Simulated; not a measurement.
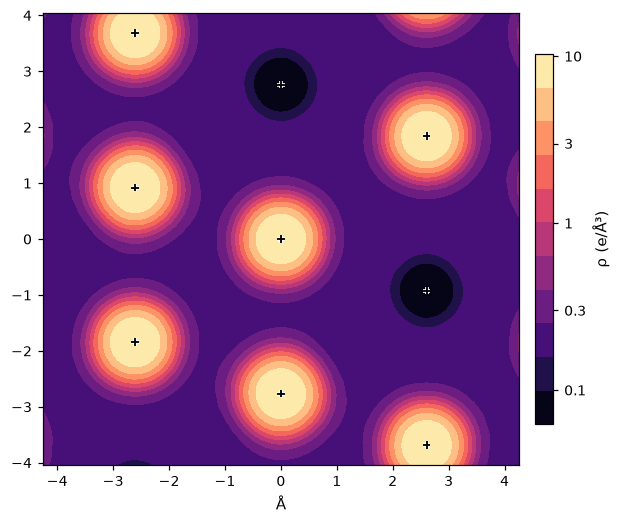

The valence charge density (pseudo) on a plane through atoms (crosses mark nuclei in the plane).

These are results of DFT PBEsol, scalar-relativistic, plane waves, PAW, not measurements.

Candidates:
A. Ti₃Al, a = 4.51 Å, b = 4.51 Å, c = 7.82 Å, α = 73.22°, β = 73.22°, γ = 60.00°. Space group Fm-3m; a cell that goes back to a database of computed crystals (as listed there, or changed since), not necessarily the ambient phase; spin-polarised.
B. InGaSbP (interface cell), a = 4.16 Å, b = 5.88 Å, c = 41.91 Å, α = 134.54°, β = 60.27°, γ = 90.00°. 
C. Al₃Ru₂, a = 4.35 Å, b = 4.35 Å, c = 7.45 Å, α = 90.00°, β = 106.96°, γ = 90.00°. Space group I4/mmm; a cell that goes back to a database of computed crystals (as listed there, or changed since), not necessarily the ambient phase; computed without spin polarisation.

Which candidate gave the map?

Answer. Candidate A: Ti₃Al on the (11̄0) plane of the calculation cell, which holds Ti and Al. Ti–Al (2.76 Å): ρ is about 0.21 e/Å³ halfway. Ti–Ti (2.76 Å): ρ is about 0.21 e/Å³ halfway.

Wall-clock times: PBEsol single point (8 atoms), 2.1 min; PBEsol cell relaxation (2 runs, 10 to 20 atoms), 46 s to 33 min each. They ran on 2 threads of Arm Neoverse V2. The times give a sense of scale, and aren't a controlled comparison. The hosts were shared, so the times are rough. The program was a development build.
